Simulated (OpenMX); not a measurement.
# Energy of Ru along an even scaling of the cell

System: Ru (P6₃/mmc, 2 atoms in the cell).
Method: Kohn-Sham DFT of a periodic cell, LDA, OpenMX 2013 LDA set, no spin polarisation (OpenMX 3.8.5).

The 7 runs differ only in the geometry, by an even scaling of the cell at fixed fractional positions. The structure derives from an entry of the Crystallography Open Database.

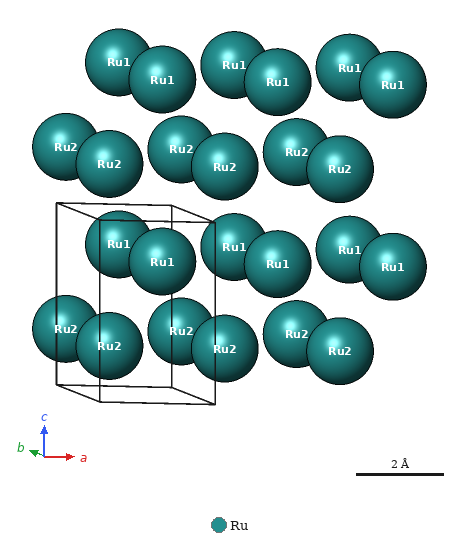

Figure 1. The structure of run 4 (spheres-only view of the cell of the calculation, repeated 3 × 2 × 2, seen slightly off an axis; atoms are numbered from 1 in the order of the input). An atom can appear more than once, as a periodic image.

**Input of run 4**
```
System.CurrrentDirectory             ./
System.Name                          Ru
DATA.PATH                            ./DFT_DATA13
level.of.stdout                      1
level.of.fileout                     0
Species.Number                       1
<Definition.of.Atomic.Species
  Ru  Ru7.0-s3p2d2           Ru_CA13
Definition.of.Atomic.Species>

Atoms.Number                         2
Atoms.SpeciesAndCoordinates.Unit     FRAC
<Atoms.SpeciesAndCoordinates
    1  Ru    0.6666666667    0.3333333333    0.7500000000   7.000  7.000
    2  Ru    0.3333333333    0.6666666667    0.2500000000   7.000  7.000
Atoms.SpeciesAndCoordinates>

Atoms.UnitVectors.Unit               Ang
<Atoms.UnitVectors
     2.7058000000    0.0000000000    0.0000000000
    -1.3529000000    2.3432915376    0.0000000000
     0.0000000000    0.0000000000    4.2819000000
Atoms.UnitVectors>

scf.XcType                           LDA
scf.SpinPolarization                 off
scf.ElectronicTemperature            580.226
scf.energycutoff                     400.0
scf.maxIter                          100
scf.EigenvalueSolver                 band
scf.Kgrid                            11 11 7
scf.Mixing.Type                      rmm-diisk
scf.Init.Mixing.Weight               0.05
scf.Min.Mixing.Weight                0.001
scf.Max.Mixing.Weight                0.3
scf.Mixing.History                   25
scf.Mixing.StartPulay                8
scf.criterion                        1.0e-8
scf.stress.tensor                    on
MD.Type                              nomd
Band.dispersion                      on
Band.Nkpath                          9
<Band.kpath
   11   0.000000  0.000000  0.000000    0.500000  0.000000  0.000000  G M
    6   0.500000  0.000000  0.000000    0.333333  0.333333  0.000000  M K
   13   0.333333  0.333333  0.000000    0.000000  0.000000  0.000000  K G
    6   0.000000  0.000000  0.000000    0.000000  0.000000  0.500000  G A
   11   0.000000  0.000000  0.500000    0.500000  0.000000  0.500000  A L
    6   0.500000  0.000000  0.500000    0.333333  0.333333  0.500000  L H
   13   0.333333  0.333333  0.500000    0.000000  0.000000  0.500000  H A
    6   0.500000  0.000000  0.500000    0.500000  0.000000  0.000000  L M
    6   0.333333  0.333333  0.000000    0.333333  0.333333  0.500000  K H
Band.kpath>
```

Command:
```bash
openmx Ru.dat -nt 1 > Ru.std
```

Lattice vectors (Å) and fractional positions of run 4:
```
   2.705800    0.000000    0.000000
  -1.352900    2.343292    0.000000
   0.000000    0.000000    4.281900
Ru  0.666667  0.333333  0.750000
Ru  0.333333  0.666667  0.250000
```

Run 2 has the same physical settings and fractional positions; its lattice vectors (Å) are:
```
   2.669231    0.000000    0.000000
  -1.334615    2.311622    0.000000
   0.000000    0.000000    4.224029
```

**Results, with one run withheld**

| run | volume per atom (Å³) | free energy per atom, from the lowest run given (meV) |
| --- | --- | --- |
| 1 | 12.760 | 41.88 |
| 2 | 13.032 | ? |
| 3 | 13.303 | 0.00 |
| 4 | 13.575 | 0.68 |
| 5 | 13.846 | 13.42 |
| 6 | 14.118 | 36.79 |
| 7 | 14.389 | 69.70 |

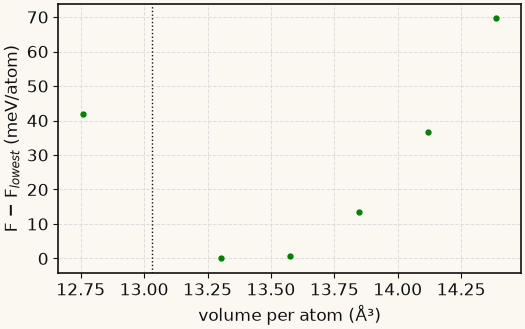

Figure 2. Free energy per atom of the runs given; the dotted line marks run 2.

What should run 2 give?

A cubic polynomial in V^(−2/3) (the Birch–Murnaghan form), fitted to the 6 runs given, misses them by at most 0.07 meV per atom. With x = V^(−2/3) − 0.17511 Å⁻², it reads F = 2.9117 − 4348.3 x + 1.1169e+06 x² + 3.7976e+06 x³ (meV per atom). At run 2 it gives 13.13 meV per atom, and the run itself gives 13.15. The fit has its minimum at 13.425 Å³ per atom, where V d²F/dV² gives 379 GPa. Cell shape and fractional positions are held, so this is the stiffness under even scaling; the relaxed bulk modulus wasn't computed.

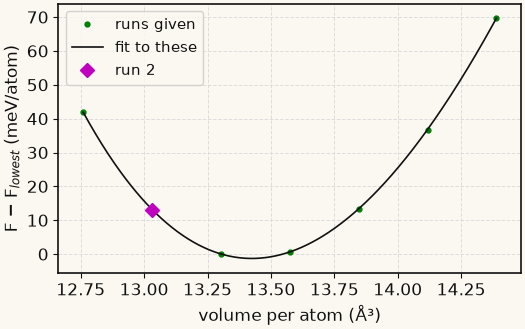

Figure 3. The fit and the withheld run.

**Some lines of the output (run 2)**
```
[...]
  Cell_Volume =    175.883977145216 (Bohr^3)
        Total energy (Hartree) at MD = 1
   kloop=0
   kloop=1
   kloop=423
```

Notes: With a small basis of atomic orbitals these values can differ much from converged plane-wave results.

Wall times with 2 atoms in the input: LDA single point (6 runs), 6 to 7.2 min each; LDA band structure, 8 min. They ran on one thread of Intel Xeon at 2.5 GHz (Skylake/Cascade Lake). The times give a sense of scale, and aren't a controlled comparison. The hosts were shared with other jobs.
